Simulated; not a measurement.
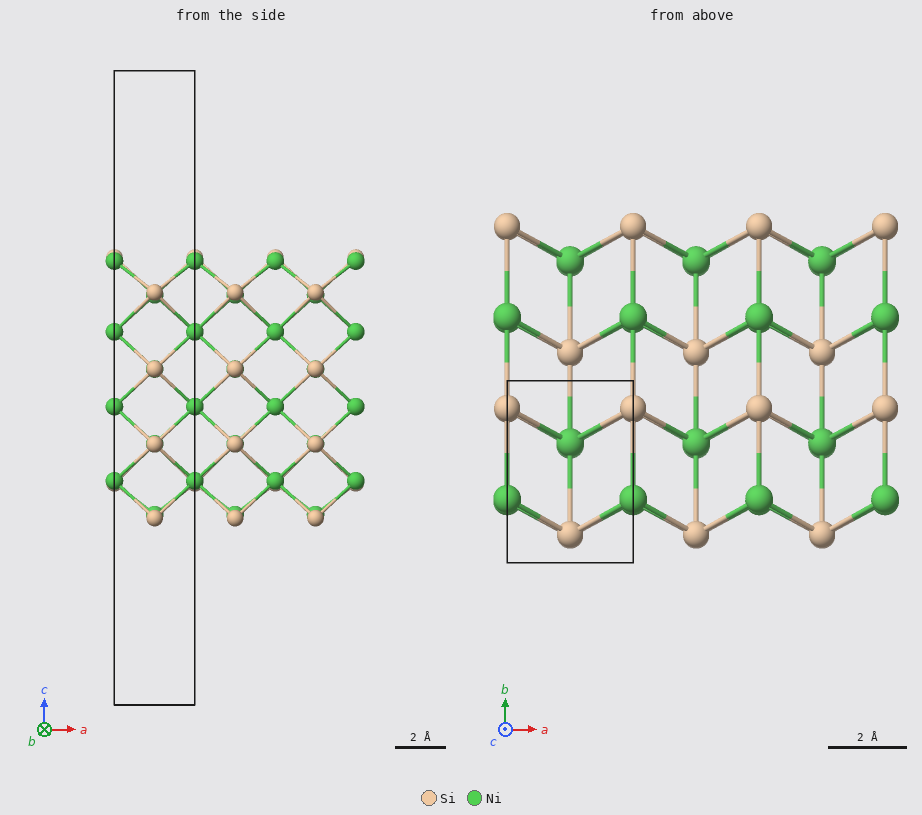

A ball-and-stick picture of a periodic slab, seen from the side and from above. The surface normal points up in side views; the box is the simulation cell. 3×2 cells are drawn in the plane, with atoms at the edges repeated.

The cell holds 8 Si, 8 Ni. The slab was cut from bulk SiNi (Pmmn).

Which species face the vacuum on either side?

Answer. The top face ends in Ni and Si, the bottom face in Ni and Si. The two faces are alike.

What height do the atoms span?

Answer. About 11 Å from the lowest to the highest atom, with about 15 Å of vacuum to the next image.

Give the sequence of planes from the top.

Answer. Eight planes: SiNi / SiNi / SiNi / SiNi / SiNi / SiNi / SiNi / SiNi.

Which crystal face is exposed?

Answer. (1 0 0).

Theory: DFT PBE, scalar-relativistic, plane waves, PAW. Numerical settings: plane-wave cutoff 420 eV, an 11×8×1 mesh of k-points, Gaussian smearing of 0.1 eV, no spin polarisation (a spin-restricted run, not always the ground state).

What is the work function on either side?

Answer. 4.75 eV on both faces.

The model was built from a structure based on an entry of the Crystallography Open Database, from which, or from its relaxed cell, a slab was cut. The atoms were relaxed in a fixed cell with the program, DFT PBE, scalar-relativistic, plane waves, PAW.

The PBE relaxation behind this (16 atoms in its input) took 9.9 min of wall time on 2 threads of Arm Neoverse V2, with a peak memory of 1.4 GiB. The command was `dft run input.yaml --threads 2 --pin off --max-ram 5120MiB --backend cpu --events-out ev --progress --plain --runs-dir out`. The host was shared, so the time is rough. The program was a development build.
